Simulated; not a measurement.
# Te2Mo: notebook

The runs below take Te2Mo through band structure, with PBE, PBEsol.

Program: an electronic-structure code. These are calculated values, not measurements. Logs are shortened: lines on timing, memory, paths and dates and some standing lists are left out, and cuts for length are marked.

## 1. The structure

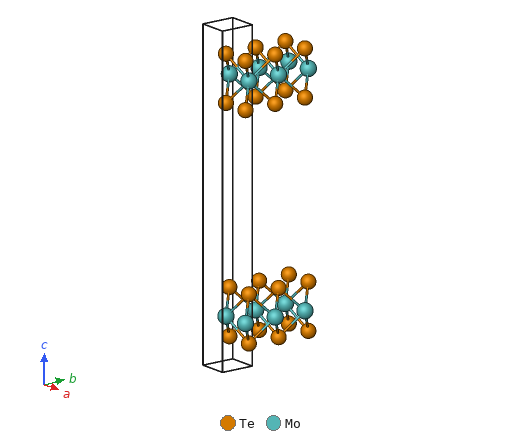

The structure, seen slightly off an axis (tellurium orange, molybdenum teal).

## 2. Band structure, PBE

Contents of input.yaml:

```yaml
crystal:
  lattice:
    - [3.5603917377, 0.0, 0.0]
    - [-1.7801958688, 3.0833896922, 0.0]
    - [0.0, 0.0, 24.8112624]
  atoms:
    - { symbol: Te, position: [0.3333333333, 0.6666666667, 0.22363948] }
    - { symbol: Te, position: [0.6666666667, 0.3333333333, 0.92062886] }
    - { symbol: Te, position: [0.6666666667, 0.3333333333, 0.77636052] }
    - { symbol: Te, position: [0.3333333333, 0.6666666667, 0.07937114] }
    - { symbol: Mo, position: [0.6666666667, 0.3333333333, 0.15154149] }
    - { symbol: Mo, position: [0.3333333333, 0.6666666667, 0.84845851] }
hamiltonian:
  xc: pbe
  pseudopotentials: { kind: paw }
kpoints:
  mp_grid: { grid: [9, 9, 2] }
  band_path:
    path:
      - [[0.0, 0.0, 0.0], [0.5, 0.0, 0.0], [0.3333333333, 0.3333333333, 0.0], [0.0, 0.0, 0.0], [0.0, 0.0, 0.5], [0.5, 0.0, 0.5], [0.3333333333, 0.3333333333, 0.5], [0.0, 0.0, 0.5]]
      - [[0.5, 0.0, 0.5], [0.5, 0.0, 0.0]]
      - [[0.3333333333, 0.3333333333, 0.0], [0.3333333333, 0.3333333333, 0.5]]
    npoints: 14
scf:
  occupations: { method: fermi_dirac, width: 0.05 }
  n_extra_bands: 15
output:
  forces: true
  stress: true
  eigenvalues: true
  fatbands: false
  write_density: true
  write_potential: true
  elf: true
  volumetric_format: npy
```

Potentials or basis: built-in PAW.

The run is started by

```bash
> dft run input.yaml --threads 2 --pin off --max-ram 5632MiB --backend cpu --events-out ev --progress --plain --runs-dir out
```

The log of the run:

```text
Warning: RAYON_NUM_THREADS=2 ignored (pool sized by the plan → 2); use --threads N
scf.n_extra_bands = 15 over 46 filled bands (N_el = 92.0): the run solves 61 bands
Engine: dft, x86_64-unknown-linux-gnu
Pseudopotentials: kind: paw
Pseudopotential: Te, paw, valence charge 16, recommended cutoff 420 eV (normal), Te.paw
Pseudopotential: Mo, paw, valence charge 14, recommended cutoff 420 eV (normal), Mo.paw
Functional definition: PBE
  parameter kappa = 0.804
  parameter beta = 0.06672455060314922
  exchange = pbe_x(kappa = kappa, mu = beta*pi^2/3)
  correlation = pbe_c(beta = beta)
Crystal: 6 atoms, lattice volume = 272.380 Å³
Basis set: ecut = 420 eV, 5261 PW (Γ), exchange–correlation on 48×48×360 points (8 copies of the dense FFT grid, shifted against one another)
Bands: 61, of which v1, the nominal top of the filled ones, is band 46 counted from 1 (45 counted from 0)
Symmetry: 12 space group operations
Space group: P-3m1 (ITA 164), of the structure as read, at distance tolerance 6.5e-5 Å
k-points: 24 of 162
Non-local potential: Te, projectors of the file, l = 0: 2, l = 1: 2, l = 2: 2, l = 3: 2
Non-local potential: Mo, projectors of the file, l = 0: 3, l = 1: 2, l = 2: 2, l = 3: 1
PAW form: soft (Blöchl's): semilocal exchange-correlation on the pseudo side does not see the compensation charge
PAW one-centre angular grid: Te, 590 points (default); XC on 64 Gauss nodes
PAW one-centre angular grid: Mo, 590 points (default); XC on 64 Gauss nodes
Initial density: superposition of atomic densities (neutral atoms: chi_scale 0, normalization atom), corrected by the library's trained network
Initial wavefunctions: pseudopotential atomic-orbital guess
[... 15 lines left out ...]
SCF converged after 9 iterations
Free energy (F): -37833.463191 eV
Harris-Foulkes:  -37833.463191 eV  (|F-HF|=2.76e-10)
Internal energy: -37833.463187 eV  (E = F + TS)
E sigma→0 (E₀):  -37833.463189 eV
Entropy (-TS):   -0.000004 eV (-0.001 meV/atom)
Fermi energy:    5.081802 eV
--- Per-component energies (eV) ---
  E_band       = -1852.930887
  E_kinetic    = 1606.655015
  E_local      = -62248.284961  (includes V_loc(G=0)·N_el)
  E_nonlocal   = -952.702623
  E_hartree    = 31213.468040
  E_xc         = -864.441966
  E_vxc        = -875.057790  (∫ρ·V_xc dr)
  E_paw        = -25053.931863  (= ΣΔE_a)
  E_vpaw       = -1810.463397  (= ΣTr[D̂ρ^β])
  E_aug_tail   = -0.000650  (compensation charges beyond the density's cutoff)
  E_ewald      = 18465.775821
  E_smearing   = -0.000004  (= −TS)
  E_closure    = -0.000000  (closes the sum)
  Σ components = -37833.463191   (vs F -37833.463191, Δ=0.00e0)
--- Forces (eV/Å), atoms counted from 1 ---
  atom   1  Te     0.00000000     0.00000000     0.22837317
  atom   2  Te    -0.00000000    -0.00000000     0.21809705
  atom   3  Te     0.00000000    -0.00000000    -0.22837317
  atom   4  Te     0.00000000     0.00000000    -0.21809705
  atom   5  Mo     0.00000000    -0.00000000    -0.00408945
  atom   6  Mo     0.00000000     0.00000000     0.00408945
  max |Σ_I F_I| component: 1.11e-16 eV/Å
--- Stress (GPa, compression-positive) ---
        0.249248      -0.000000       0.000000
       -0.000000       0.249248       0.000000
        0.000000       0.000000       0.967216
  P = ⅓ Tr σ = 0.4886 GPa (4.886 kbar)
--- Band table (eV; the first three rows and the last of 24) ---
  k-point 0: bands = ["-56.1142", "-56.1142", "-31.9413", "-31.9413", "-31.9412", "-31.9412", "-31.9290", "-31.9290", "-31.9290", "-31.9290", "-31.8730", "-31.8730", "-31.8728", "-31.8728", "-31.8600", "-31.8600", "-31.8599", "-31.8599", "-31.8490", "-31.8486", "-31.8366", "-31.8365", "-30.2556", "-30.2556", "-30.1379", "-30.1379", "-30.1379", "-30.1379", "-8.0179", "-7.9613", "-7.0594", "-6.9669", "-0.5501", "-0.2149", "2.5238", "2.8584", "2.8584", "2.8608", "2.8608", "3.3078", "3.6456", "3.6456", "3.6513", "3.6513", "4.0536", "4.4478", "7.5915", "7.5915", "7.6157", "7.6157", "7.8748", "7.8748", "7.9189", "7.9189", "8.8081", "9.0480", "10.0418", "10.6538", "10.7522", "11.5875", "11.9062"]
  k-point 1: bands = ["-56.1142", "-56.1142", "-31.9413", "-31.9413", "-31.9412", "-31.9412", "-31.9290", "-31.9290", "-31.9290", "-31.9290", "-31.8730", "-31.8730", "-31.8728", "-31.8728", "-31.8600", "-31.8600", "-31.8599", "-31.8599", "-31.8490", "-31.8486", "-31.8366", "-31.8365", "-30.2556", "-30.2556", "-30.1379", "-30.1379", "-30.1379", "-30.1379", "-8.0179", "-7.9613", "-7.0594", "-6.9669", "-0.5501", "-0.2149", "2.5238", "2.8584", "2.8584", "2.8608", "2.8608", "3.3078", "3.6456", "3.6456", "3.6513", "3.6513", "4.0536", "4.4478", "7.5915", "7.5915", "7.6157", "7.6157", "7.8748", "7.8748", "7.9189", "7.9189", "8.8504", "8.9781", "10.2841", "10.3487", "10.8166", "11.4500", "12.1970"]
  k-point 2: bands = ["-56.1133", "-56.1133", "-31.9401", "-31.9401", "-31.9388", "-31.9387", "-31.9307", "-31.9307", "-31.9268", "-31.9268", "-31.8739", "-31.8738", "-31.8736", "-31.8735", "-31.8628", "-31.8628", "-31.8602", "-31.8602", "-31.8480", "-31.8477", "-31.8354", "-31.8353", "-30.2480", "-30.2480", "-30.1528", "-30.1528", "-30.1406", "-30.1406", "-7.8533", "-7.7972", "-6.9450", "-6.8559", "-0.3704", "-0.0380", "2.3124", "2.4923", "2.4992", "2.8010", "2.9928", "2.9972", "3.4302", "3.4381", "3.6757", "3.9076", "4.0610", "4.3900", "7.0308", "7.0326", "7.0646", "7.1527", "7.5199", "7.5800", "7.7304", "7.7735", "9.0499", "9.2824", "10.3983", "11.1982", "11.3149", "11.7730", "12.0532"]
  k-point 23: bands = ["-56.1055", "-56.1055", "-31.9441", "-31.9441", "-31.9246", "-31.9245", "-31.9187", "-31.9187", "-31.9177", "-31.9177", "-31.8916", "-31.8914", "-31.8797", "-31.8797", "-31.8655", "-31.8654", "-31.8653", "-31.8653", "-31.8423", "-31.8423", "-31.8259", "-31.8259", "-30.2428", "-30.2428", "-30.2005", "-30.2005", "-30.1841", "-30.1841", "-5.7910", "-5.7910", "-5.5350", "-5.5350", "0.0803", "0.1263", "0.2469", "0.2469", "0.7725", "0.8359", "1.5498", "1.5498", "1.7455", "1.7455", "2.8759", "2.8759", "4.5234", "4.5764", "5.6023", "5.6023", "6.3596", "6.6303", "7.0560", "7.0560", "8.5338", "8.5338", "9.3732", "9.8610", "9.8610", "9.9118", "11.9787", "11.9787", "12.6665"]
```

It took 75 s on 2 threads of Intel Xeon at 2.50GHz (Skylake/Cascade Lake), shared host; peak memory 1.3 GiB.

Results:

| Property | Result |
| --- | --- |
| Free energy | -37833.4632 eV |
| Largest force | 0.228 eV/Å |
| Band gap on the k mesh | 1.03 eV, direct |
| Band gap along the path | 1.03 eV, direct |

Forces on the atoms (eV/Å):
```
Te   0.000  0.000  0.228
Te   0.000  0.000  0.218
Te   0.000  0.000 -0.228
Te   0.000  0.000 -0.218
Mo   0.000  0.000 -0.004
Mo   0.000  0.000  0.004
```

Levels at the corners of the path, in eV from the valence-band top:
```
point  band 43  band 44  band 45  band 46  band 47  band 48  band 49  band 50
    Γ    -0.93    -0.93    -0.52    -0.13     3.02     3.02     3.04     3.04
    M    -0.75    -0.74    -0.40    -0.35     1.35     1.37     1.67     1.75
    K    -1.70    -1.70    -0.05     0.00     1.03     1.03     1.78     2.05
    Γ    -0.93    -0.93    -0.52    -0.13     3.02     3.02     3.04     3.04
    A    -0.93    -0.93    -0.52    -0.13     3.02     3.02     3.04     3.04
    L    -0.75    -0.74    -0.40    -0.35     1.35     1.37     1.67     1.75
    H    -1.70    -1.70    -0.05     0.00     1.03     1.03     1.78     2.05
    A    -0.93    -0.93    -0.52    -0.13     3.02     3.02     3.04     3.04
    L    -0.75    -0.74    -0.40    -0.35     1.35     1.37     1.67     1.75
    M    -0.75    -0.74    -0.40    -0.35     1.35     1.37     1.67     1.75
    K    -1.70    -1.70    -0.05     0.00     1.03     1.03     1.78     2.05
    H    -1.70    -1.70    -0.05     0.00     1.03     1.03     1.78     2.05
```

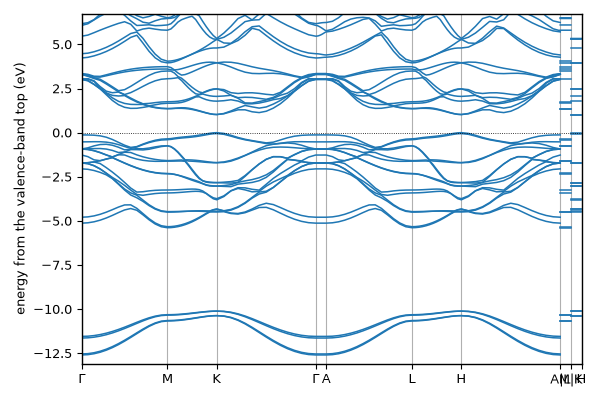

Bands along the path. Deeper bands lie below the picture.

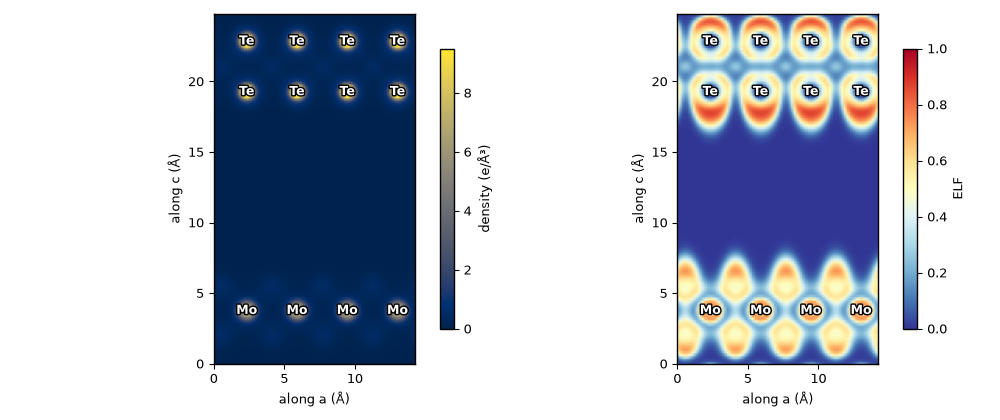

Density (left) and ELF (right) in the ac plane at y = 0.333 (fractional), which holds Te and Mo. Only atoms in the plane are labelled; the density scale stops at 9.50 e/Å³. Both are smooth PAW fields of the valence electrons: close to the nuclei they are not physical.

The highest ELF values outside the cores: 0.87 beside Te, off the lines to its neighbours, 1.6 Å from Te; 0.65 on the Te–Mo line, 1.2 Å from Te.

Caveat: spin-orbit coupling is left out, which moves the levels of the heavy elements. A hybrid or GW would open this gap; PBE tends to underestimate it.

## 3. Band structure, PBEsol

input.yaml, as its differences from that of step 2:

```diff
@@ -13,3 +13,3 @@
 hamiltonian:
-  xc: pbe
+  xc: pbesol
   pseudopotentials: { kind: paw }
```

Potentials or basis: built-in PAW.

The run is started by

```bash
> dft run input.yaml --threads 2 --pin off --max-ram 5632MiB --backend cpu --events-out ev --progress --plain --runs-dir out
```

Wall time 76 s (2 threads of Intel Xeon at 2.50GHz (Skylake/Cascade Lake), shared host); peak memory 1.3 GiB.

The run converged. Its results:

```yaml
Free_energy: -37402.5494 eV
Largest_force: 0.165 eV/Å
Band_gap_on_the_k_mesh: 1.02 eV, direct
Band_gap_along_the_path: 1.02 eV, direct
```

Forces on the atoms (eV/Å):
```
Te   0.000  0.000 -0.165
Te   0.000  0.000 -0.102
Te   0.000  0.000  0.165
Te   0.000  0.000  0.102
Mo   0.000  0.000 -0.006
Mo   0.000  0.000  0.006
```

Stress tensor (GPa, compression positive):
```
-1.89  0.00  0.00
 0.00 -1.89  0.00
 0.00  0.00 -0.87
```

Levels at the corners of the path, in eV from the valence-band top:
| point | band 42 | band 43 | band 44 | band 45 | band 46 | band 47 | band 48 | band 49 | band 50 | band 51 |
| --- | --- | --- | --- | --- | --- | --- | --- | --- | --- | --- |
| Γ | -0.92 | -0.92 | -0.92 | -0.52 | -0.12 | 3.02 | 3.02 | 3.05 | 3.05 | 3.31 |
| M | -1.57 | -0.75 | -0.74 | -0.39 | -0.34 | 1.36 | 1.37 | 1.67 | 1.75 | 3.04 |
| K | -2.83 | -1.68 | -1.68 | -0.06 | 0.00 | 1.02 | 1.02 | 1.77 | 2.05 | 2.49 |
| Γ | -0.92 | -0.92 | -0.92 | -0.52 | -0.12 | 3.02 | 3.02 | 3.05 | 3.05 | 3.31 |
| A | -0.92 | -0.92 | -0.92 | -0.52 | -0.12 | 3.02 | 3.02 | 3.05 | 3.05 | 3.31 |
| L | -1.57 | -0.75 | -0.74 | -0.39 | -0.34 | 1.36 | 1.37 | 1.67 | 1.75 | 3.04 |
| H | -2.83 | -1.68 | -1.68 | -0.06 | 0.00 | 1.02 | 1.02 | 1.77 | 2.05 | 2.49 |
| A | -0.92 | -0.92 | -0.92 | -0.52 | -0.12 | 3.02 | 3.02 | 3.05 | 3.05 | 3.31 |
| L | -1.57 | -0.75 | -0.74 | -0.39 | -0.34 | 1.36 | 1.37 | 1.67 | 1.75 | 3.04 |
| M | -1.57 | -0.75 | -0.74 | -0.39 | -0.34 | 1.36 | 1.37 | 1.67 | 1.75 | 3.04 |
| K | -2.83 | -1.68 | -1.68 | -0.06 | 0.00 | 1.02 | 1.02 | 1.77 | 2.05 | 2.49 |
| H | -2.83 | -1.68 | -1.68 | -0.06 | 0.00 | 1.02 | 1.02 | 1.77 | 2.05 | 2.49 |

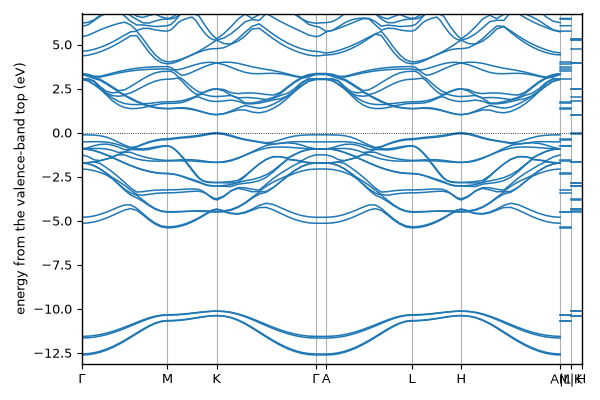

Bands along the path. Deeper bands lie below the picture.

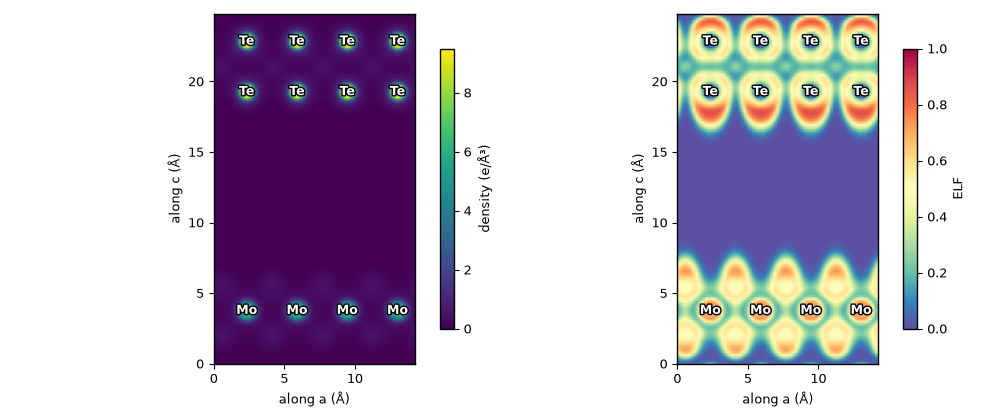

Density (left) and ELF (right) in the ac plane at y = 0.333 (fractional), which holds Te and Mo. Only atoms in the plane are labelled; the density scale stops at 9.50 e/Å³. Both are smooth PAW fields of the valence electrons: close to the nuclei they are not physical.

ELF peaks at 0.87 beside Te, off the lines to its neighbours, 1.6 Å from Te; 0.64 on the Te–Mo line, 1.2 Å from Te.

Caveat: spin-orbit coupling is left out, which moves the levels of the heavy elements.
